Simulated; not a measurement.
# Calculations on TiO2

Part 1: Relaxation

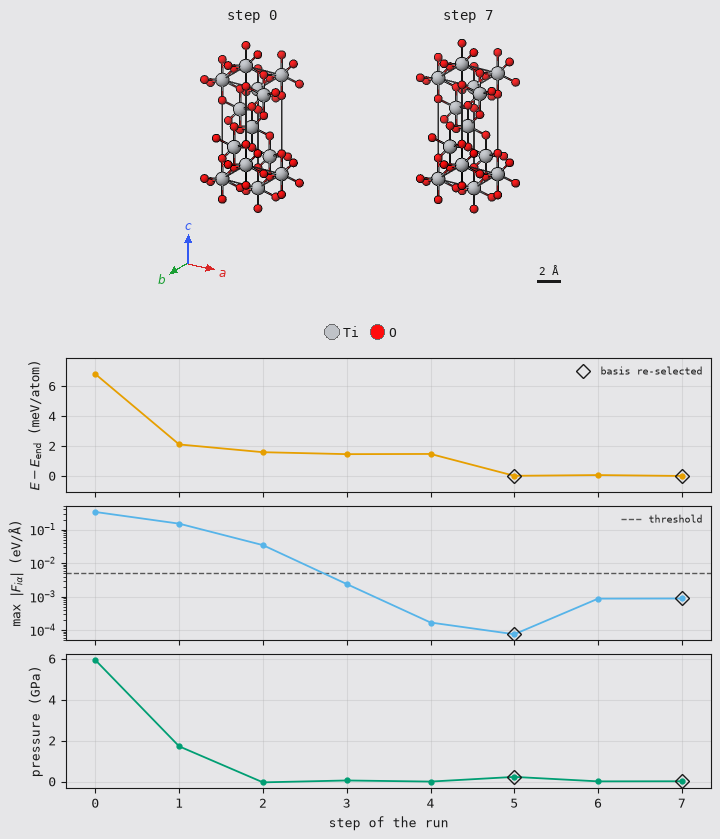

First and last geometry of a relaxation of crystalline TiO₂ (set up in I4_1/amd), with the history of the run. The picture is a ball-and-stick view of the conventional cell (2 times the calculation's cell), seen from a free direction. Lengths and directions refer to the drawn axes.

Method: DFT PBE, scalar-relativistic, plane waves, PAW. Set-up: plane-wave cutoff 420 eV; k-point mesh 10 × 10 × 10; occupations gaussian; smearing width 0.02 eV; no spin polarisation; cell and atoms relaxed; force threshold 0.005 eV/Å; at most 80 steps.

> Read the history and describe the run.

It converged. The atoms keep their places relative to the cell (all moves are under 0.005 Å). Cell: a = b 3.785 → 3.799 Å (+0.4 %), c 9.514 → 9.697 Å (+1.9 %). Volume +2.7 %. Some distances before and after: Ti–Ti 3.040 → 3.080 Å, O–Ti 1.966 → 2.002 Å, O–Ti 1.937 → 1.946 Å. The space group stays I4_1/amd (No. 141). After 5 accepted moves (7 points after the start) the energy has fallen by 6.8 meV per atom. Largest force component: 0.34 eV/Å at the start, 0.00089 eV/Å at the end. The pressure goes from 5.94 to 0.01 GPa. The SCF was repeated twice at an unchanged geometry on a basis and grid sized afresh for the cell, which shifted the energy by 1.5 meV per atom at most. Cost: 45 s on 2 threads of Arm Neoverse V2, with other jobs on the host, peak memory 0.46 GiB.

| step | E − E(0), meV/atom | largest force component, eV/Å | pressure, GPa | volume, Å³/atom | note |
| --- | --- | --- | --- | --- | --- |
| 0 | 0.00 | 0.3360 | 5.94 | 11.358 |  |
| 1 | -4.71 | 0.1506 | 1.72 | 11.560 |  |
| 2 | -5.23 | 0.0345 | -0.04 | 11.645 |  |
| 3 | -5.36 | 0.0024 | 0.05 | 11.644 |  |
| 4 | -5.34 | 0.0002 | 0.00 | 11.647 |  |
| 5 | -6.81 | 0.0001 | 0.23 | 11.647 | same geometry, new basis |
| 6 | -6.76 | 0.0009 | 0.01 | 11.664 |  |
| 7 | -6.81 | 0.0009 | 0.01 | 11.664 | same geometry, new basis |

Part 2: Scan

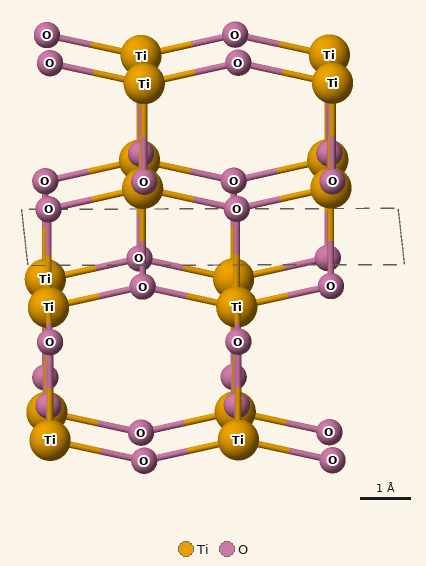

A scan of solid TiO2 (I4_1/amd): the crystal is pulled apart rigidly along the normal of the (0 0 1) plane of the conventional cell, at a cut between a plane of O below and one of O above, 1.58 Å apart. One cut stands in each cell, which starts 9.7 Å high; nothing is relaxed, and the dashed outline marks the cut. The picture shows the perfect crystal around the cut (dashed). Style: ball-and-stick. Shown: the layers on both sides of the cut, from the side, nearly along the cut plane.

All numbers below come from DFT PBE, scalar-relativistic, plane waves, PAW. Set-up: plane-wave cutoff 420 eV; k-point mesh 7 × 7 × 3; occupations gaussian; smearing width 0.05 eV; no spin polarisation. Energies (free energies at the smearing named) are counted from the relaxed crystal.

```
Ti O
1.0
    -3.79922    0.00000    0.00000
     0.00000   -3.79922    0.00000
     0.00000    0.00000    9.69690
Ti O
4 8
Direct
  0.00000 0.00000 0.00000
  0.50000 0.50000 0.50000
  0.50000 0.00000 0.75000
  0.00000 0.50000 0.25000
  0.00000 0.00000 0.20651
  0.50000 0.50000 0.70651
  0.50000 0.00000 0.95651
  0.00000 0.50000 0.45651
  0.50000 0.00000 0.54349
  0.00000 0.50000 0.04349
  0.00000 0.00000 0.79349
  0.50000 0.50000 0.29349
```

Predict the energy profile (the opening: −0.30, −0.15, 0.00, 0.25, 0.50, 0.75, 1.00, 1.50, 2.00, 3.00, 4.50, 6.00 Å).

Answer.
| opening (Å) | ΔE per area (J/m²) |
| --- | --- |
| −0.30 | 1.372 |
| −0.15 | 0.253 |
| 0.00 | 0.000 |
| 0.25 | 0.326 |
| 0.50 | 0.848 |
| 0.75 | 1.285 |
| 1.00 | 1.594 |
| 1.50 | 1.935 |
| 2.00 | 2.077 |
| 3.00 | 2.163 |
| 4.50 | 2.183 |
| 6.00 | 2.185 |

At the widest opening, 6.00 Å, the energy has risen by 2.185 J/m², where the curve has levelled off: this is the ideal work of separation, the sum of the two unrelaxed surface energies of a slab 9.7 Å thick. The steepest rise lies between 0.25 Å and 0.50 Å, with a mean traction of about 21 GPa. Pressing the cut together by 0.30 Å costs 1.372 J/m².

The computed profile:

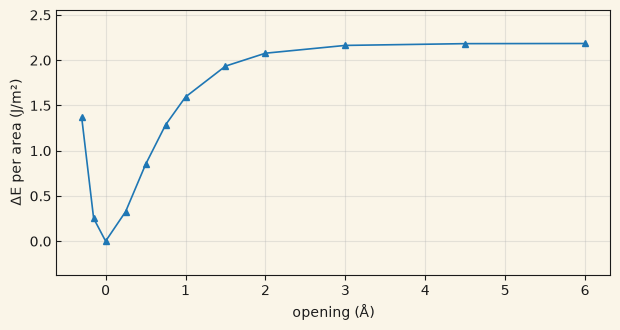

Part 3: Scan

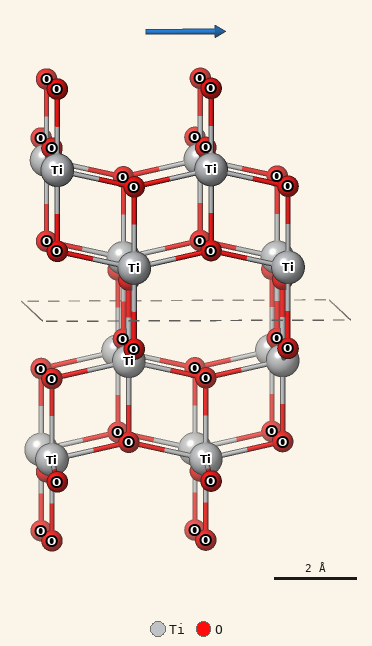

Solid TiO₂ (I4_1/amd): the crystal above a cut along the (0 0 1) plane of the conventional cell (between a plane of O below and one of O above, 1.58 Å apart) is slid rigidly by fractions of an in-plane lattice vector 3.80 Å long (a generalised stacking fault). One cut stands in each cell, which starts 9.7 Å high; nothing is relaxed, and the dashed outline marks the cut, the arrow on top the direction of slip. The picture shows the perfect crystal around the cut (dashed). Style: ball-and-stick. Shown: the layers on both sides of the cut, from the side, nearly along the cut plane.

These are results of DFT PBE, scalar-relativistic, plane waves, PAW, not measurements. (plane-wave cutoff 420 eV; k-point mesh 7 × 7 × 3; occupations gaussian; smearing width 0.05 eV; no spin polarisation). Energies (free energies at the smearing named) are counted from the relaxed crystal.

```
CELL_PARAMETERS angstrom
-3.79922 0.00000 0.00000
0.00000 -3.79922 0.00000
0.00000 0.00000 9.69690
ATOMIC_POSITIONS crystal
Ti 0.00000 0.00000 0.00000
Ti 0.50000 0.50000 0.50000
Ti 0.50000 0.00000 0.75000
Ti 0.00000 0.50000 0.25000
O 0.00000 0.00000 0.20651
O 0.50000 0.50000 0.70651
O 0.50000 0.00000 0.95651
O 0.00000 0.50000 0.45651
O 0.50000 0.00000 0.54349
O 0.00000 0.50000 0.04349
O 0.00000 0.00000 0.79349
O 0.50000 0.50000 0.29349
```

What energies does the calculation give (the slip: 0.00, 0.10, 0.20, 0.30, 0.40, 0.50, 0.60, 0.70, 0.80, 0.90, 1.00)?

Answer.
```tsv
slip (fraction of the lattice vector)	γ (mJ/m²)
0.00	0
0.10	82
0.20	397
0.30	958
0.40	1532
0.50	1778
0.60	1532
0.70	958
0.80	397
0.90	82
1.00	0
```

Points that are alike by symmetry were computed once.

The curve starts and ends at zero, since a full lattice vector restores the crystal. Its highest computed point is 1778 mJ/m² at slip 0.50, which the unstable stacking-fault energy of this rigid path equals or slightly exceeds. No local minimum shows among the points, so there is no metastable fault on this line. The path is symmetric about half-way. Relaxation across the fault would lower the values.
